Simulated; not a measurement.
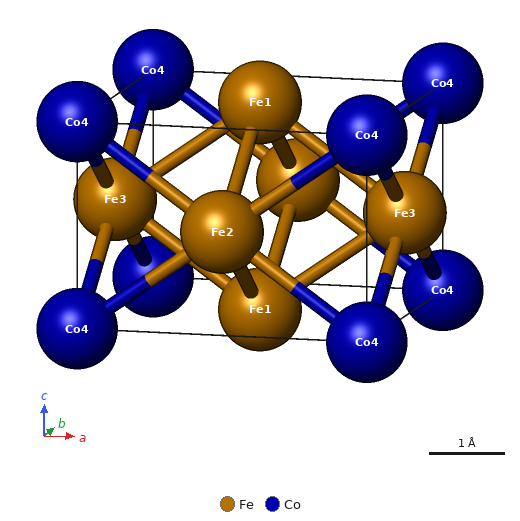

Figure 1. The structure (ball-and-stick view of the cell of the calculation, seen slightly off an axis; atoms are numbered from 1 in the order of the input). An atom can appear more than once, as a periodic image.

## Fe₃Co: a changed input and its effect

System: Fe₃Co (P4/mmm, 4 atoms in the cell).
Method of run A: DFT PBEsol, scalar-relativistic, plane waves, PAW, no spin polarisation.

The structure derives from a Materials Project entry. Text and figures count atoms from 1; the logs count them from 0 in places.

**Input file, run A**
```yaml
crystal:
  lattice:
    - [4.023579445, 0.0, 0.0]
    - [0.0, 4.023579445, 0.0]
    - [0.0, 0.0, 2.82770517]
  atoms:
    - { symbol: Fe, position: [0.5, 0.5, 0.0] }
    - { symbol: Fe, position: [0.5, 0.0, 0.5] }
    - { symbol: Fe, position: [0.0, 0.5, 0.5] }
    - { symbol: Co, position: [0.0, 0.0, 0.0] }
basis:
  ecutwfc: 420
kpoints:
  mp_grid: { grid: [10, 10, 14] }
hamiltonian:
  xc: pbesol
scf:
  occupations: { method: gaussian, width: 0.1 }
  lower_state_search: "off"
output:
  forces: true
  stress: true
  eigenvalues: true
```

Launched with:
```bash
dft run input.yaml --threads 1 --pin off --max-ram 2560MiB --backend cpu --events-out ev --progress --plain --runs-dir out
```

Hardware: 1 thread of Intel Xeon (Sapphire Rapids), 192 GiB of memory available, shared host.

**Output, shortened to warnings, some set-up lines, iterations and results (run A)**
```
Basis set: ecut = 420 eV, 913 PW (Γ), exchange–correlation on 54×54×40 points (8 copies of the dense FFT grid, shifted against one another)
Symmetry: 16 space group operations
k-points: 168 of 1400
Initial density: superposition of atomic densities (neutral atoms: chi_scale 0, normalization atom), corrected by the library's trained network
[...]
SCF iter   1: F=—  HF=-18437.434946 eV  |F-HF|=—  |Δ(HF+E_count)|=         —  Δρ=4.10e-2  dr2=7.84e-1  ethr=1.77e-3  ⟨swp⟩=3.4  Hψ=19087  notcnv=0
SCF iter   2: F=—  HF=-18437.406869 eV  |F-HF|=—  |Δ(HF+E_count)|=   2.81e-2  Δρ=1.40e-2  dr2=1.02e-1  ethr=1.21e-3  ⟨swp⟩=2.0  Hψ=8619  notcnv=0  defer=24
SCF iter   3: F=—  HF=-18437.404176 eV  |F-HF|=—  |Δ(HF+E_count)|=   2.69e-3  Δρ=8.49e-3  dr2=3.67e-2  ethr=1.58e-4  ⟨swp⟩=1.0  Hψ=6528  notcnv=0  defer=24
SCF iter   4: F=—  HF=-18437.403249 eV  |F-HF|=—  |Δ(HF+E_count)|=   9.27e-4  Δρ=2.29e-3  dr2=1.32e-3  ethr=5.64e-5  ⟨swp⟩=1.0  Hψ=6528  notcnv=0  defer=24
SCF iter   5: F=—  HF=-18437.403123 eV  |F-HF|=—  |Δ(HF+E_count)|=   1.26e-4  Δρ=7.53e-4  dr2=2.00e-4  ethr=2.03e-6  ⟨swp⟩=1.0  Hψ=6528  notcnv=0  defer=24
SCF iter   6: F=—  HF=-18437.403125 eV  |F-HF|=—  |Δ(HF+E_count)|=   1.76e-6  Δρ=2.96e-4  dr2=4.29e-5  ethr=3.07e-7  ⟨swp⟩=2.3  Hψ=10740  notcnv=0  defer=24
SCF iter   7: F=—  HF=-18437.403080 eV  |F-HF|=—  |Δ(HF+E_count)|=   4.46e-5  Δρ=1.11e-4  dr2=5.47e-6  ethr=6.61e-8  ⟨swp⟩=1.0  Hψ=6531  notcnv=0  defer=24
SCF iter   8: F=—  HF=-18437.403080 eV  |F-HF|=—  |Δ(HF+E_count)|=   8.38e-7  Δρ=3.32e-5  dr2=6.77e-7  ethr=8.41e-9  ⟨swp⟩=2.4  Hψ=9016  notcnv=0  defer=24
SCF iter   9: F=—  HF=-18437.403080 eV  |F-HF|=—  |Δ(HF+E_count)|=   7.25e-8  Δρ=3.33e-5  dr2=1.33e-7  ethr=1.54e-10  ⟨swp⟩=5.6  Hψ=27322  notcnv=0
SCF iter  10: F=-18437.403080 eV  HF=-18437.403080 eV  |F-HF|=1.48e-8  |Δ(HF+E_count)|=   4.69e-8  Δρ=8.43e-6  dr2=2.29e-8  ethr=1.54e-10  ⟨swp⟩=4.0  Hψ=20425  notcnv=0
SCF 1 converged in 10 iterations: F = -18437.403080 eV  dr2 = 2.29e-8
SCF converged after 10 iterations
Free energy (F): -18437.403080 eV
Harris-Foulkes:  -18437.403080 eV  (|F-HF|=1.48e-8)
Internal energy: -18437.316921 eV  (E = F + TS)
E sigma→0 (E₀):  -18437.360000 eV
Entropy (-TS):   -0.086159 eV (-21.540 meV/atom)
Fermi energy:    18.000765 eV
--- Per-component energies (eV) ---
  E_band       = -912.349902
  E_kinetic    = 1505.594291
  E_local      = -9125.169920  (includes V_loc(G=0)·N_el)
  E_nonlocal   = 1106.910790
  E_hartree    = 3814.121946
  E_xc         = -508.426478
  E_vxc        = -657.923743  (∫ρ·V_xc dr)
  E_paw        = -5480.526652  (= ΣΔE_a)
  E_vpaw       = -1370.006063  (= ΣTr[D̂ρ^β])
  E_aug_tail   = 0.002312  (compensation charges beyond the density's cutoff)
  E_ewald      = -9750.549235
  E_core_change = 0.726024  (= ΣΔE_core)
  E_smearing   = -0.086159  (= −TS)
  E_closure    = 0.000000  (closes the sum)
  Σ components = -18437.403080   (vs F -18437.403080, Δ=0.00e0)
--- Forces (eV/Å), atoms counted from 1 ---
  atom   1  Fe     0.00000000     0.00000000     0.00000000
  atom   2  Fe     0.00000000     0.00000000     0.00000000
  atom   3  Fe     0.00000000     0.00000000     0.00000000
  atom   4  Co     0.00000000     0.00000000     0.00000000
  max |Σ_I F_I| component: 1.80e-28 eV/Å
--- Stress (GPa, compression-positive) ---
      -27.445764       0.000000       0.000000
        0.000000     -27.445764       0.000000
        0.000000       0.000000     -27.621331
  P = ⅓ Tr σ = -27.5043 GPa (-275.043 kbar)
```

For run B the input was changed thus:
```diff
+magnetization:
+  spin_polarized: true
+  initial_magnetization: 0.0
+  spin_locking: { lock_magnetization: hard }
```

How does run B compare with run A?

The total moment is fixed by the input in run B, so the state need not be the lowest. The energy is the same within 0.01 meV per atom. With spin allowed, the absolute moment of the cell comes to 0.00 μB. No starting moments were typed, and not all magnetic orders were tried. The SCF takes 17 iterations against 10. On the same kind of shared host run B took about 2.3 times as long. The two runs start from different initial densities, which also moves the count.

**Output, shortened to warnings, some set-up lines, iterations and results (run B)**
```
Warning: output.stress: scf.convergence.dr2_threshold = 1e-7 eV (the SCF's general default) is looser than the 4e-10 eV advised for a printed stress (1e-10 eV for each atom of the cell: 4). What an SCF threshold leaves in a stress goes as its square root, and in the free energy as the threshold itself, and one threshold admits the most on a small cell: of the crystals measured, under no hybrid …
Basis set: ecut = 420 eV, 913 PW (Γ), exchange–correlation on 54×54×40 points (8 copies of the dense FFT grid, shifted against one another)
Symmetry: 16 space group operations
k-points: 168 of 1400
Initial density: superposition of atomic densities (chi_scale 0.1, normalization cell, long waves kept (reshape's long-wave potential 0.00 eV rms))
[...]
SCF iter   1: F=—  HF=-18438.067034 eV  |F-HF|=—  |Δ(HF+E_count)|=         —  Δρ=5.19e-2 (↑5.19e-2 ↓5.19e-2)  dr2=2.90e0  dr2_m=0.00e0  M=0.000 μB ∫|m|=0.000 μB  β_m=0.30  …
SCF iter   2: F=—  HF=-18437.626225 eV  |F-HF|=—  |Δ(HF+E_count)|=   4.41e-1  Δρ=4.68e-2 (↑4.68e-2 ↓4.68e-2)  dr2=3.60e0  dr2_m=0.00e0  M=0.000 μB ∫|m|=0.000 μB  β_m=0.33  …
SCF iter   3: F=—  HF=-18438.363565 eV  |F-HF|=—  |Δ(HF+E_count)|=   7.37e-1  Δρ=1.24e-1 (↑1.24e-1 ↓1.24e-1)  dr2=2.55e1  dr2_m=0.00e0  M=0.000 μB ∫|m|=0.000 μB  β_m=0.22  …
SCF iter   4: F=—  HF=-18437.491061 eV  |F-HF|=—  |Δ(HF+E_count)|=   8.73e-1  Δρ=3.61e-2 (↑3.61e-2 ↓3.61e-2)  dr2=2.01e0  dr2_m=0.00e0  M=0.000 μB ∫|m|=0.000 μB  β_m=0.19  …
SCF iter   5: F=—  HF=-18437.441406 eV  |F-HF|=—  |Δ(HF+E_count)|=   4.97e-2  Δρ=2.22e-2 (↑2.22e-2 ↓2.22e-2)  dr2=7.96e-1  dr2_m=0.00e0  M=0.000 μB ∫|m|=0.000 μB  β_m=0.23  …
[... 8 lines ...]
SCF iter  14: F=—  HF=-18437.403081 eV  |F-HF|=—  |Δ(HF+E_count)|=   6.38e-7  Δρ=1.49e-4 (↑1.49e-4 ↓1.49e-4)  dr2=4.03e-5  dr2_m=0.00e0  M=0.000 μB ∫|m|=0.000 μB  β_m=0.36  …
SCF iter  15: F=—  HF=-18437.403080 eV  |F-HF|=—  |Δ(HF+E_count)|=   1.00e-6  Δρ=4.77e-5 (↑4.77e-5 ↓4.77e-5)  dr2=4.64e-6  dr2_m=0.00e0  M=0.000 μB ∫|m|=0.000 μB  β_m=0.28  …
SCF iter  16: F=—  HF=-18437.403080 eV  |F-HF|=—  |Δ(HF+E_count)|=   7.29e-8  Δρ=1.16e-5 (↑1.16e-5 ↓1.16e-5)  dr2=2.71e-7  dr2_m=0.00e0  M=0.000 μB ∫|m|=0.000 μB  β_m=0.44  …
SCF iter  17: F=-18437.403080 eV  HF=-18437.403080 eV  |F-HF|=4.13e-8  |Δ(HF+E_count)|=   7.59e-9  Δρ=5.11e-6 (↑5.11e-6 ↓5.11e-6)  dr2=4.65e-8  dr2_m=0.00e0  M=0.000 μB …
SCF 1 converged in 17 iterations: F = -18437.403080 eV  dr2 = 4.65e-8
SCF converged after 17 iterations
Stability checked in part: among states of this total moment the steps that led to this state did not find it unstable. No probe was made; neither looks for a lower state of another moment (fixed_total_moment; see scf.lower_state_search)
Magnetization: 0.0000 μB (32.5000 up, 32.5000 down)
Absolute magnetization: 0.0000 μB (∫|ρ↑−ρ↓|)
Spin contamination: 0.0000 ħ² per cell (⟨S²⟩ above its minimum at these occupations)
Per-site moments (μB) at R_I (Å): [(0.0, 1.014303615357774), (0.0, 1.014303615357774), (0.0, 1.014303615357774), (0.0, 1.014303615357774)]
Free energy (F): -18437.403080 eV
Harris-Foulkes:  -18437.403080 eV  (|F-HF|=4.13e-8)
Internal energy: -18437.316921 eV  (E = F + TS)
E sigma→0 (E₀):  -18437.360000 eV
Entropy (-TS):   -0.086159 eV (-21.540 meV/atom)
Fermi energy:    18.000768 (↑ 18.000768, ↓ 18.000768) eV
--- Per-component energies (eV) ---
  E_band       = -912.349595
  E_kinetic    = 1505.594350
  E_local      = -9125.167194  (includes V_loc(G=0)·N_el)
  E_nonlocal   = 1106.910150
  E_hartree    = 3814.119669
  E_xc         = -508.426546
  E_vxc        = -657.923831  (∫ρ·V_xc dr)
  E_paw        = -5480.526453  (= ΣΔE_a)
  E_vpaw       = -1370.008230  (= ΣTr[D̂ρ^β])
  E_aug_tail   = 0.002312  (compensation charges beyond the density's cutoff)
  E_ewald      = -9750.549235
  E_core_change = 0.726024  (= ΣΔE_core)
  E_smearing   = -0.086159  (= −TS)
  E_closure    = 0.000000  (closes the sum)
  Σ components = -18437.403080   (vs F -18437.403080, Δ=0.00e0)
--- Forces (eV/Å), atoms counted from 1 ---
  atom   1  Fe     0.00000000     0.00000000     0.00000000
  atom   2  Fe     0.00000000     0.00000000     0.00000000
  atom   3  Fe     0.00000000    -0.00000000     0.00000000
  atom   4  Co     0.00000000     0.00000000     0.00000000
  max |Σ_I F_I| component: 5.84e-29 eV/Å
--- Stress (GPa, compression-positive) ---
      -27.445924       0.000000       0.000000
        0.000000     -27.445924       0.000000
        0.000000       0.000000     -27.621472
  P = ⅓ Tr σ = -27.5044 GPa (-275.044 kbar)
```

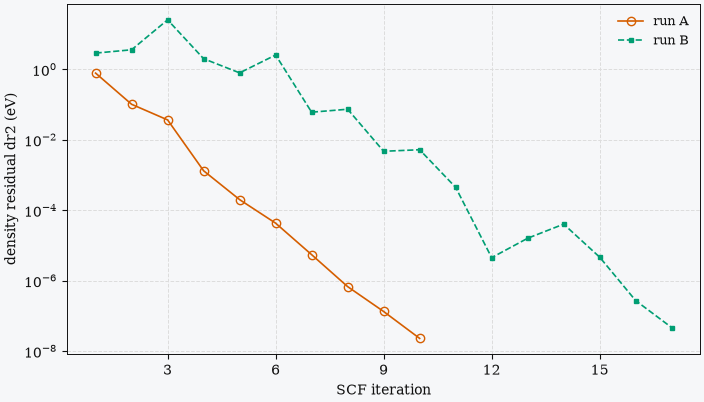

Figure 2. Convergence of the two runs: density residual dr2 against the SCF iteration. Run A takes 10 iterations in all, and run B takes 17.

**The two runs side by side**

| quantity | run A | run B |
| --- | --- | --- |
| outcome | converged | converged |
| free energy per atom (eV) | −4609.3508 | −4609.3508 |
| energy per atom, smearing taken to zero (eV) | −4609.3400 | −4609.3400 |
| gap on the mesh (eV) | 0.00 | 0.00 |
| pressure (GPa) | −27.50 | −27.50 |
| largest force (eV/Å) | 0.000 | 0.000 |
| SCF iterations | 10 | 17 |
| irreducible k-points | 168 | 168 |
| plane waves at Γ | 913 | 913 |
| net moment of the cell (μB) | – | 0.00 |
| absolute moment of the cell (μB) | – | 0.00 |
| wall time (shared host) | 14 s | 33 s |

For both runs: The cell is under a tension of 28 GPa at this level, so it is not at its volume of zero pressure. For run A: The run has no spin polarisation, so a magnetic state may lie lower. For run B: Warnings: the SCF threshold is looser than advised for the printed stress.
